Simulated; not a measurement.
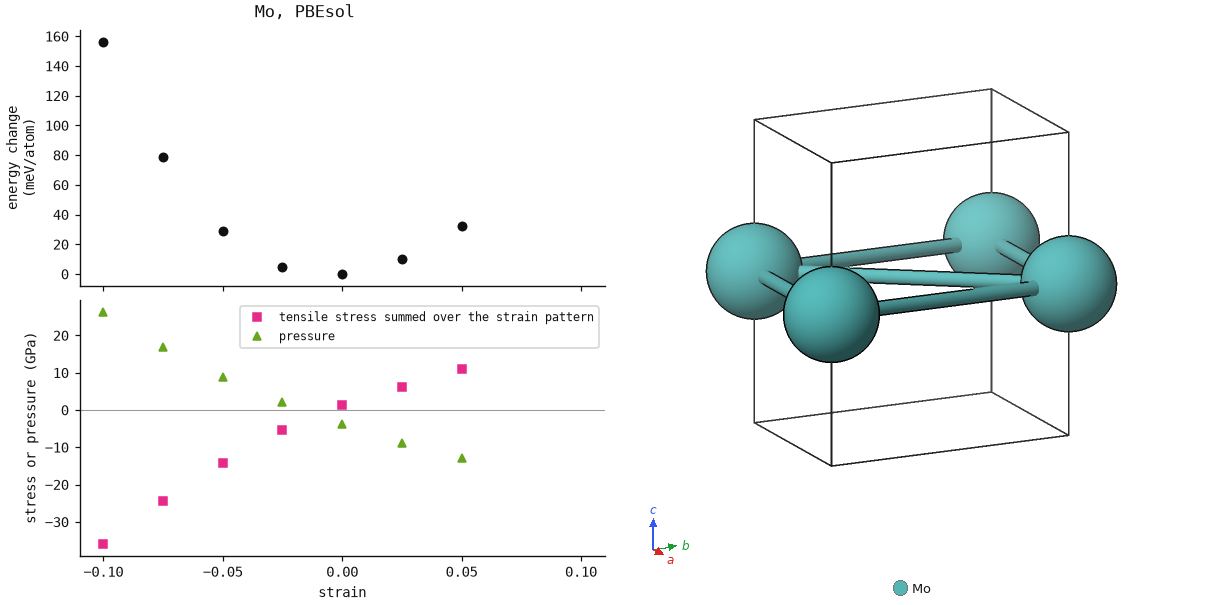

The plot gives the computed energy change, tensile stress summed over the strain pattern and pressure against strain for Mo, space group P6/mmm (No. 191). The cell is drawn beside the plot.

Starting cell:
```xyz
1
Lattice="2.7355 0.0000 0.0000 -1.3678 2.3690 0.0000 0.0000 0.0000 2.5552" Properties=species:S:1:pos:R:3 pbc="T T T"
Mo    0.0000    0.0000    1.2776
```

Computed with an electronic-structure code: homogeneous strain of a crystal along one Voigt pattern with engineering shear, fractional coordinates fixed, by plane-wave density functional theory with PAW datasets, free energies less that of the undisturbed cell, pressure positive in compression; scalar-relativistic. Level: PBEsol, no spin polarisation.

```tsv
setting	value
wave cutoff	420 eV
k mesh	18×18×18
occupations	Gaussian
smearing width	0.15 eV
k shift	(0, 0, 0) (mesh steps)
start	as given
strain pattern	(0, 1, 0, 0, 0, 0) (xx yy zz yz xz xy with engineering shear)
```

The points at strain 0.0750, 0.0875 and 0.1000 are left out of the plot. What values does the calculation give there?

```json
{"strain": "0.0750", "energy change (meV/atom)": "66", "tensile stress summed over the strain pattern (GPa)": "15.2", "pressure (GPa)": "-16.5"}
{"strain": "0.0875", "energy change (meV/atom)": "87", "tensile stress summed over the strain pattern (GPa)": "17.1", "pressure (GPa)": "-18.0"}
{"strain": "0.1000", "energy change (meV/atom)": "110", "tensile stress summed over the strain pattern (GPa)": "18.9", "pressure (GPa)": "-19.4"}
```

Limits of the calculation: reference crystal is not relaxed.

Timing: 10 of the runs behind this (PBEsol single point) took 1.4 to 15 s of wall time each (median 11 s), on one thread of AMD EPYC 9R45 (Zen 5) or Arm Neoverse V1. Launch command: `dft run input.yaml --threads 1 --pin off --max-ram 2560MiB --backend cpu --events-out ev --progress --plain --runs-dir out`. The hosts were shared, and the program was a development build.
